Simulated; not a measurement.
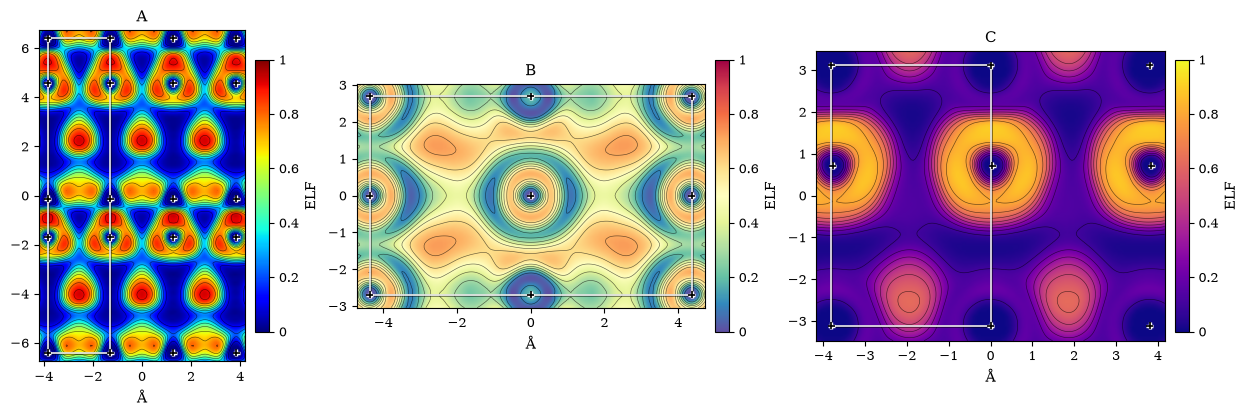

The ELF of 3 systems, each on a plane through atoms (crosses mark nuclei in the plane).

The calculation used DFT r2SCAN, scalar-relativistic, plane waves, PAW.

System 1: ZnS, the (001) plane of the conventional cell. Space group P2₁; not relaxed (largest force 1.5 eV/Å).

```yaml
crystal:
  lattice:
    - [-1.90550, 3.30042, 0.00000]
    - [0.00000, 0.00000, -6.23400]
    - [-1.90550, -3.30042, 0.00000]
  atoms:
    - { symbol: Zn, position: [0.34682, 0.00000, 0.68015] }
    - { symbol: Zn, position: [0.65318, 0.50000, 0.31985] }
    - { symbol: S, position: [0.36613, 0.61500, 0.69947] }
    - { symbol: S, position: [0.63387, 0.11500, 0.30053] }
```

System 2: Ti3Al5, the (110) plane of the conventional cell. Space group P4/mmm; a structure from a database of computed crystals, not necessarily the ambient phase; changed on purpose from its base cell (strain -0.025 along x and y, +0.050 along z, atoms carried along); computed without spin polarisation.

```
Ti Al
1.0
     3.80083    0.00000    0.00000
     0.00000    3.80083    0.00000
     0.00000    0.00000    8.74118
Ti Al
3 5
Direct
  0.00000 0.00000 0.50000
  0.50000 0.50000 0.00000
  0.50000 0.50000 0.50000
  0.00000 0.50000 0.25133
  0.00000 0.50000 0.74867
  0.50000 0.00000 0.25133
  0.50000 0.00000 0.74867
  0.00000 0.00000 0.00000
```

System 3: BN, the (100) plane of the conventional cell. Space group P3m1; a cell that goes back to a database of computed crystals (as listed there, or changed since), not necessarily the ambient phase; not relaxed (largest force 1.9 eV/Å); computed pressure about −10 GPa in this cell.

```
B N
1.0
     1.81300   -1.81300    0.00000
     0.00000    1.81300   -1.81300
     7.39634    7.39634    7.39634
B N
6 6
Cartesian
  1.0574 1.0574 -0.7556
  6.4964 6.4964 6.4964
  2.8703 1.0573 1.0573
  4.6833 4.6834 2.8703
  2.8704 2.8704 2.8704
  6.4963 4.6833 4.6833
  3.7768 3.7769 1.9638
  1.9639 1.9639 1.9639
  5.5898 3.7768 3.7768
  7.4028 7.4028 5.5898
  5.5899 5.5899 5.5899
  1.9638 0.1508 0.1508
```

> Match each panel to its system.

Panel A is system 3, BN: the plane holds B and N. B–N (1.57 Å): the ELF peaks at about 0.95 between the atoms, as expected for a shared but strongly polarised pair. Panel B is system 2, Ti3Al5: the plane holds Ti and Al. Ti–Ti (2.69 Å): the ELF is about 0.30 at the midpoint; no shared electron pair shows on this line. Panel C is system 1, ZnS: the plane holds Zn and S. Zn–S (2.40 Å): the ELF peaks at about 0.90 in the valence shell of S, 0.9 Å from its nucleus, and is about 0.55 at the midpoint.

Cost: 3 timed runs behind this (r2SCAN single point; inputs of 4 to 12 atoms) took 4.6 to 13 s of wall time each, on 2 threads of Intel Xeon 6975P-C (Granite Rapids). Launch command: `dft run input.yaml --threads 2 --pin off --max-ram 5120MiB --backend cpu --events-out ev --progress --plain --runs-dir out`. The hosts were shared, and the program was a development build.
